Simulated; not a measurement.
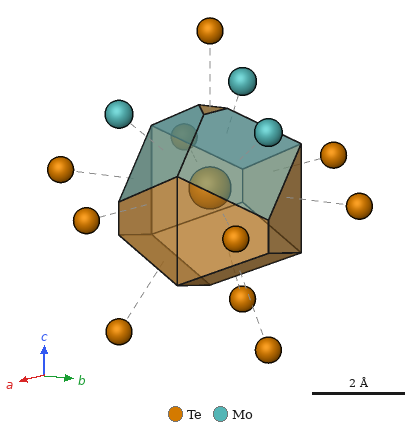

Voronoi cell (the region closer to this atom than to any other), computed from the atomic positions without radii. Central atom: Te (4f) in Te2Mo; faces take the colour of the neighbour behind them. Origin: the geometry relaxed with DFT PBE+D3(BJ), scalar-relativistic, plane waves, PAW.

Te2Mo, space group P6_3/mmc (No. 194), a = 3.497 Å, b = 3.497 Å, c = 13.705 Å, α = 90.00°, β = 90.00°, γ = 120.00°

```tsv
site	Wyckoff	x	y	z
Te	4f	0.3333	0.6667	0.6174
Mo	2c	0.3333	0.6667	0.2500
```

What is the volume of this Voronoi cell?

26.6 Å³, against a mean of 24.2 Å³ per atom in this structure.

Give the Voronoi index ⟨n3,n4,n5,n6,…⟩ (numbers of faces with 3, 4, 5, 6 … edges).

13 faces, index ⟨1,9,3,0⟩.

A run of the PBE+D3(BJ) cell relaxation behind this (12 atoms in its input) took 20 min on 2 threads of AMD EPYC 7R43 (Zen 3), with a peak memory of 1.4 GiB. The host was shared with other jobs. The program was a development build.
